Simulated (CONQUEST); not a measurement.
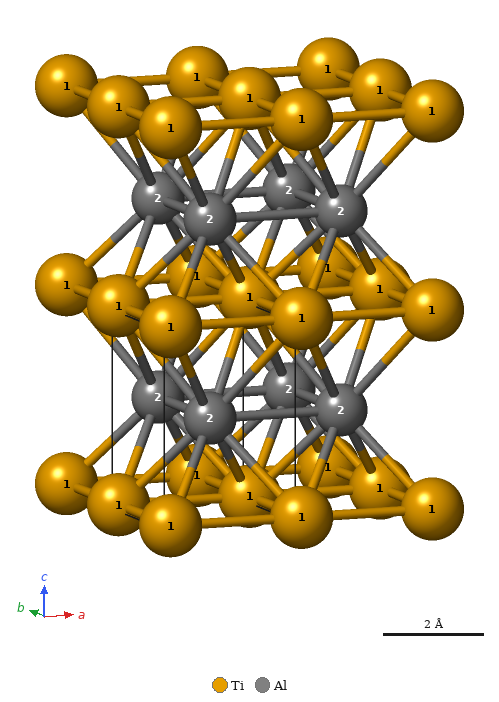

*The input geometry (ball-and-stick view of the cell of the calculation, repeated 2 × 2 × 2, seen slightly off an axis; atoms are numbered from 1 in the order of the input).*

**Density-of-states run, with input and output: TiAl**

- system: TiAl (2 atoms in the cell)
- method: Kohn-Sham DFT of a periodic cell, LDA, PseudoDojo NC LDA, no spin polarisation (CONQUEST 1.3)

The structure derives from an entry of the Crystallography Open Database. It belongs to a series of runs on one base structure; here: atoms moved at random by about 0.15 A.

Input file
```
IO.Title TiAl
IO.Coordinates coords.dat
IO.FractionalAtomicCoords T
IO.Iprint 2
IO.Iprint_init 1
General.NumberOfSpecies 2
General.PseudopotentialType hamann
AtomMove.TypeOfRun static
AtomMove.FullStress T
Grid.GridCutoff 100
DM.SolutionMethod diagon
Diag.MPMesh T
Diag.GammaCentred T
Diag.MPMeshX 8
Diag.MPMeshY 8
Diag.MPMeshZ 6
Diag.kT 0.00099223
minE.SCTolerance 1e-6
SC.MaxIters 100
IO.AtomChargeOutput T
IO.writeDOS T
IO.write_proj_DOS T
IO.DumpChargeDensity T
IO.DumpESPot T
%block ChemicalSpeciesLabel
1 47.880 Ti
2 26.980 Al
%endblock
```

Run on 1 thread of Intel Xeon @ 2.90GHz (Ice Lake), 16 GiB of memory available, shared host.

Launched with:
```bash
Conquest, then PostProcessCQ with the Process lines added to Conquest_input
```

Output
```
Simulation cell dimensions:     5.3617 a0 x     5.3617 a0 x     7.6706 a0

      Atomic coordinates (a0)
         Atom         X         Y         Z  Species
            1    0.1678    5.1227    0.1896        1
            2    2.8904    2.5457    3.7507        2

         Monkhorst-Pack mesh:   8 x   8 x   6 gamma-centred
        This calculation includes non-local pseudopotentials,
         with a maximum core radius of      8.23709393

    Job title: TiAl
    Job to be run: static calculation

    Ground state search:
      Support functions represented with PAO basis
      1:1 PAO to SF mapping
      Non-spin-polarised electrons
      Solving for the K matrix using diagonalisation
      Using Fermi-Dirac smearing

    Integration grid size:     32 x   32 x   36

    Integration grid spacing:  0.168 a0 x 0.168 a0 x 0.213 a0

    Number of species:  2
    --------------------------------------------------------
    |   #  mass (au)  Charge (e)  SF Rad (a0)  NSF  Label  |
    --------------------------------------------------------
    |   1     47.880      12.000        8.523   10  Ti     |
    |   2     26.980       3.000        8.523    4  Al     |
    --------------------------------------------------------
          SCF tolerance:                 0.00000100
          SCF iterations:               100

    LibXC version:  6. 2. 2
    Using the LDA functional Slater exchange
    Using the LDA functional Perdew & Wang

           radial cut-off to be used is taken to be max PAO cut-off radius for this species:    8.129367

           greatest ang. mom. for making density from PAOs:  2

           radial cut-off to be used is taken to be max PAO cut-off radius for this species:    8.237094

           greatest ang. mom. for making density from PAOs:  1
    Minimum blocs/proc is      576. Maximum blocs/proc is      576
    set_atom_dens: In set_atomic_density, electrons :      15.000000000000
 matrix_size & matrix_size_padH =           14          14

    Screened ion int: energy:     -46.939495208037 Ha

    new_SC_potl: Starting.  Tolerance:  0.10000E-05

    PulayMixSC: Starting Pulay mixing, A_up =  0.500 A_dn =  0.500
    PulayMixSC: Spin non-polarised calculation.
          Harris-Foulkes Energy            :       -61.677522319500525 Ha
          GroundState Energy (E-(1/2)TS)   :       -61.677635398932836 Ha
          Free Energy (E-TS)               :       -61.677748478365139 Ha
          DFT Total Energy                 :       -61.673170600941049 Ha
          Total number of electrons        :        14.999999999999849
    PulayMixSC: Pulay iteration     1 residual:              0.44917E-02
          Harris-Foulkes Energy            :       -61.676554034538455 Ha
          GroundState Energy (E-(1/2)TS)   :       -61.676632663139955 Ha
          Free Energy (E-TS)               :       -61.676711291741455 Ha
          DFT Total Energy                 :       -61.673884231068939 Ha
          Total number of electrons        :        15.000006112994885
    PulayMixSC: Pulay iteration     2 residual:              0.18889E-02
          Harris-Foulkes Energy            :       -61.676668471574509 Ha
          GroundState Energy (E-(1/2)TS)   :       -61.676772661888712 Ha
          Free Energy (E-TS)               :       -61.676876852202909 Ha
          DFT Total Energy                 :       -61.672892227910339 Ha
          Total number of electrons        :        15.000008088143870
    PulayMixSC: Pulay iteration     3 residual:              0.16968E-02
          Harris-Foulkes Energy            :       -61.675757596125386 Ha
          GroundState Energy (E-(1/2)TS)   :       -61.675848592955106 Ha
          Free Energy (E-TS)               :       -61.675939589784825 Ha
          DFT Total Energy                 :       -61.675752156372802 Ha
          Total number of electrons        :        15.000009805487085
    PulayMixSC: Pulay iteration     4 residual:              0.17332E-03
          Harris-Foulkes Energy            :       -61.675750281632133 Ha
          GroundState Energy (E-(1/2)TS)   :       -61.675843464173347 Ha
          Free Energy (E-TS)               :       -61.675936646714561 Ha
          DFT Total Energy                 :       -61.675750164866358 Ha
          Total number of electrons        :        15.000011837226534
    PulayMixSC: Pulay iteration     5 residual:              0.13053E-04
          Harris-Foulkes Energy            :       -61.675749545217386 Ha
          GroundState Energy (E-(1/2)TS)   :       -61.675842798901527 Ha
          Free Energy (E-TS)               :       -61.675936052585676 Ha
          DFT Total Energy                 :       -61.675749543107237 Ha
          Total number of electrons        :        15.000012106861934
    PulayMixSC: Pulay iteration     6 residual:              0.26045E-05
          Harris-Foulkes Energy            :       -61.675749675096355 Ha
          GroundState Energy (E-(1/2)TS)   :       -61.675842928680993 Ha
          Free Energy (E-TS)               :       -61.675936182265630 Ha
          DFT Total Energy                 :       -61.675749674975634 Ha
          Total number of electrons        :        15.000010908428388
    PulayMixSC: Pulay iteration     7 residual:              0.68580E-06
    PulayMixSC: Reached SCF tolerance of  0.68580E-06 after      7 iterations
      | Number of electrons      =        15.000011
      |* band energy as 2Tr[K.H] =       -15.689393276610637 Ha
      |  screened ion-ion energy =       -46.939495208036945 Ha
      |  Ha correction           =        -0.109803930391320 Ha
      |  XC correction           =         1.062942723135472 Ha
      | GS Energy as E-(1/2)TS   =       -61.675842928680993 Ha
      | Free Energy as E-TS      =       -61.675936182265630 Ha
      |* Harris-Foulkes energy   =       -61.675749675096355 Ha
      |* DFT total energy        =       -61.675749674975634 Ha
      |  estimated accuracy      =        -0.000000000120721 Ha
    get_E_and_F: Change in energy during last step of electronic optimisation: -0.12988E-06

    BIBLIOGRAPHY: Please consider citing the following references in the conquest.bib file

    CONQUEST:         Bowler2002pt, Miyazaki2004, Nakata2020
    Basis:            Bowler2019
    DM:               Bowler:2006xr
    Pseudopotentials: Hamann2013, Bowler2019
    XC references from LibXC:
      P. A. M. Dirac.,  Math. Proc. Cambridge Philos. Soc. 26, 376 (1930)
```

File coords.dat
```
    5.3617199334     0.0000000000     0.0000000000
    0.0000000000     5.3617199334     0.0000000000
    0.0000000000     0.0000000000     7.6705873125
2
  0.0312970000   0.9554250000   0.0247170000 1 T T T
  0.5390840000   0.4747950000   0.4889660000 2 T T T
```

File PostProcessCQ.log
```
CONQUEST charge density conversion and STM image simulation

D. R. Bowler (UCL) and A. Nakata (NIMS)

  Creating projected density of states (pDOS); also generating DOS

  Calculating density of states (DOS)
    Reading k-points from eigenvalues file, not setting from input file
    Fermi level:     -0.24597 Ha   (=    -6.693 eV)
  Reading bands between   -0.100E+13Ha and    0.100E+13Ha
  Bands     1 to    14 were written out by CONQUEST
  DOS lower limit set by user:     -0.69600 Ha
  DOS upper limit set by user:      0.10400 Ha
  Sigma set by user:     0.005000 Ha
  Dividing DOS into   501 bins of width     0.001680 Ha
 iDOS_low is    4.0000000023999878
  DOS between      -0.716 Ha and Ef integrates to        7.000 electrons
  DOS between      -0.716 Ha and       0.124 Ha integrates to       18.112 electrons

  Calculating projected density of states (DOS)
    Resolving in l
    Producing pDOS for all atoms in cell
  Opening block file: hilbert_make_blk.dat
  Original run on        1 processors
  Results of integrating pDOS between      -0.716 and       0.124 Ha (electrons per atom).
       Atom       Total        l=0        l=1        l=2
          1       3.340      0.437      0.030      2.874
          2       3.660      1.215      2.445      0.000
  Integrated pDOS:       7.000 electrons
```

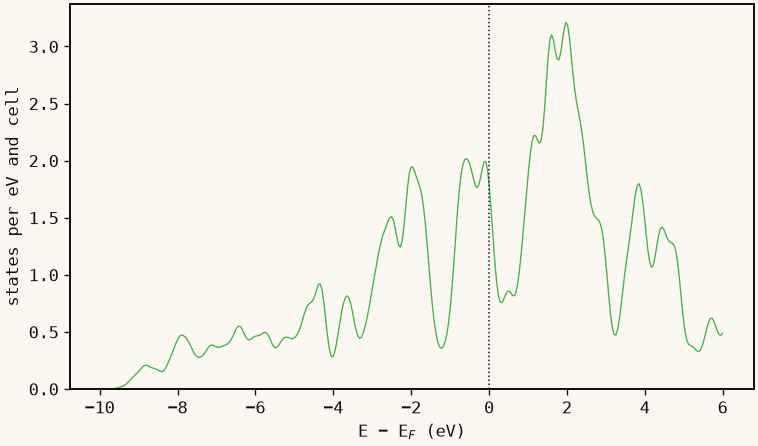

*Density of states from the levels on the mesh of the run, whose fine structure reflects that mesh, with energies from the Fermi level of the run.*

At the top of the window the curve may fall because the computed bands end.

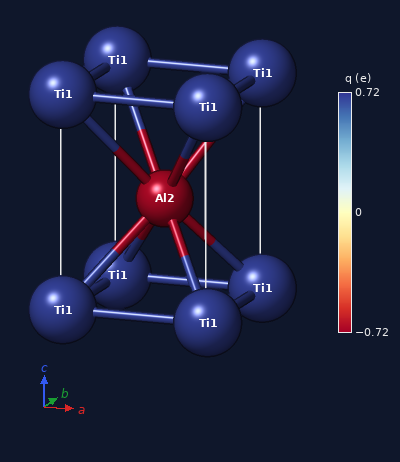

*Mulliken charges, as the colour of each atom (ball-and-stick view of the cell of the calculation, seen slightly off an axis; atoms are numbered from 1 in the order of the input).*

By element: Ti +0.69 and Al −0.69 e.

Key numbers

| quantity | value |
| --- | --- |
| outcome | converged |
| space group (tolerance 0.01 Å) | P1 (1) |
| electrons treated | 15 |
| free energy | −1678.2877 eV |
| Fermi energy of the self-consistent step | −6.693 eV |
| gap on the k-point mesh | none (metallic) |
| wall time | 18 s |
| peak memory | 0.21 GiB |

Notes

Points of doubt noted for this run: small atomic basis.
